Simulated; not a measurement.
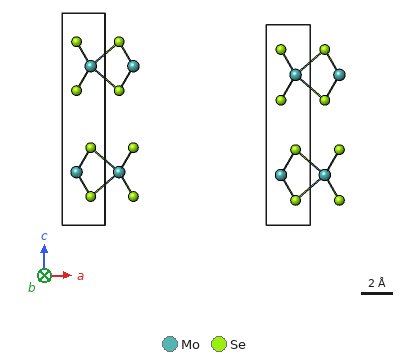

Two geometries of crystalline MoSe$_{2}$ (built on the MoSe2-type type), drawn at one scale. One is the start of a relaxation, the other its converged end. The picture is a ball-and-stick view of the cell of the calculation, repeated 2 × 1 × 1 with one cell outlined, seen along the b axis.

Theory: DFT r2SCAN, scalar-relativistic, plane waves, PAW. (plane-wave cutoff 500 eV; k-point mesh 8 × 8 × 2; occupations gaussian; smearing width 0.05 eV; collinear spin; cell relaxed at fixed volume; force threshold 0.04 eV/Å; at most 40 steps)

> Which one is relaxed?

The right one is the relaxed one. Case: volume 20.618 Å^3/atom. The largest moves relative to the cell, 0.15 Å, are those of Se atoms. Mo stays in place. The drawn cell changes at constant volume: a = b 3.213 → 3.305 Å (+2.9 %), c 13.833 → 13.076 Å (−5.5 %). Near-neighbour distances that change, for instance: Mo–Se 2.447 → 2.526 Å. The space group stays P6_3/mmc (No. 194). Over 3 accepted moves (4 points after the start) the energy falls by 0.520 eV per cell of the calculation. Largest force component: 1.9 eV/Å at the start, 0.015 eV/Å at the end. Pressure: 14.30 GPa at the start and 1.38 GPa at the end. At 1 point the geometry stayed and the basis and grid were re-selected for the new cell (energy shift of 0.2 meV per cell of the calculation at most each time). The program noted that the starting moments weren't kept. The run took 58 s on 4 threads of Arm Neoverse V2, with other jobs on the host, peak memory 0.92 GiB.

Limits of the set-up: layers or molecules are held without a dispersion correction, so their spacing is unreliable.
